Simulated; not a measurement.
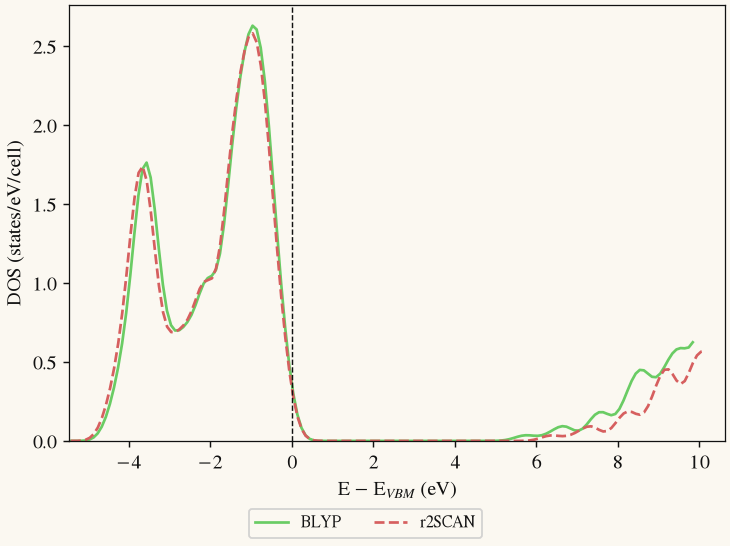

Total densities of states of rocksalt MgO, space group Fm-3m, 2 atoms in the primitive cell (cubic a = 4.194 Å), by two methods on the same cell. The DOS curves are built from the levels of the k mesh with Gaussians 0.55 eV wide, which also blur the band edges; ripples of that width can come from the mesh. Each is counted from its own valence-band top.

Q: How do the methods compare?

A: BLYP gives a gap of 5.15 eV and r2SCAN gives a gap of 5.76 eV.

Settings. BLYP: built-in PAW, no spin polarisation, no spin-orbit coupling, 11×11×11 k mesh, 420 eV cutoff, Fermi-Dirac smearing of 0.05 eV. r2SCAN: built-in PAW, no spin polarisation, no spin-orbit coupling, 11×11×11 k mesh, 500 eV cutoff, Fermi-Dirac smearing of 0.05 eV.

Gaps are the smallest over all k points computed. The cell is at 9 GPa in BLYP and 1 GPa in r2SCAN. The PAW data sets were made with another functional. LDA, GGA and most meta-GGA functionals understate gaps. The cell is a database's computed one.

Wall-clock times with 2 atoms in the input: BLYP band structure, 0.65 s; r2SCAN band structure, 1.3 s. They ran on 2 threads of Intel Xeon 6975P-C (Granite Rapids). Each time covers all that its run computed. The hosts were shared, and the program was a development build.
